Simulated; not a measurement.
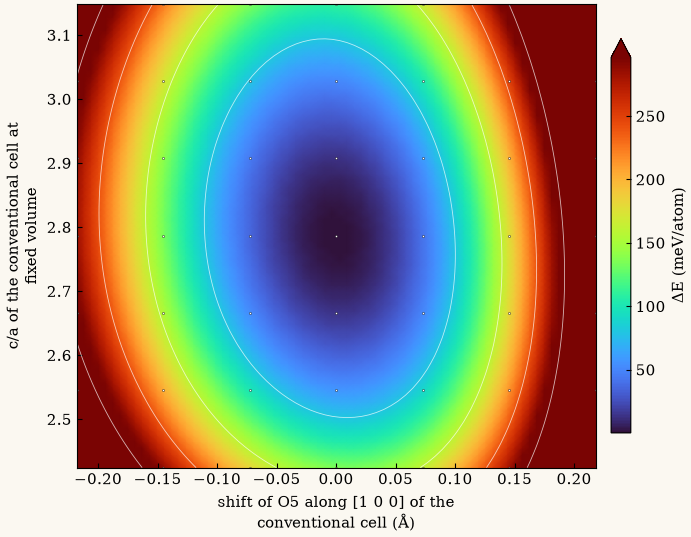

Energy landscape of Al₂O₃ (R-3, No. 148; 10 atoms in the cell). The energy is mapped over a free internal coordinate and the cell. The first coordinate is: shift of O5 along [1 0 0] of the conventional cell, Cartesian (−0.5 0.87 0), its symmetry partners moved as symmetry demands (measured in the relaxed cell); the second: c/a of the conventional cell at fixed volume. Nothing is relaxed (all other coordinates fixed). The scan uses a 7 × 7 grid. Points are written as (first, second). All energies are given in meV/atom relative to the lowest grid point. Theory: DFT LDA, scalar-relativistic, plane waves, PAW. Settings: cutoff 520 eV, k-mesh 6×6×6, gaussian smearing 0.05 eV, no spin polarisation.

The picture shows a smooth colour map with a few white contour lines, dots at the grid points, one colour for all values above the top of the scale. Between grid points the surface is interpolated. 

Summarise what can be read from the map.

The lowest grid point is at (0.000 Å, 2.786). It is the only kind of minimum in the scanned range. The highest grid point, (0.218 Å, 3.149), lies 593 meV/atom above the lowest. Round the minimum the two coordinates are weakly coupled (coupling 0.09 in units of the two stiffnesses). The gap on the k-mesh is 6.2 eV at the lowest point and runs from 3.4 to 6.2 eV over the map.

Time for the 49 points that were run: 8.4 min on 2 threads of Arm Neoverse N1, on a shared host.

PAW datasets: the set soft_1.
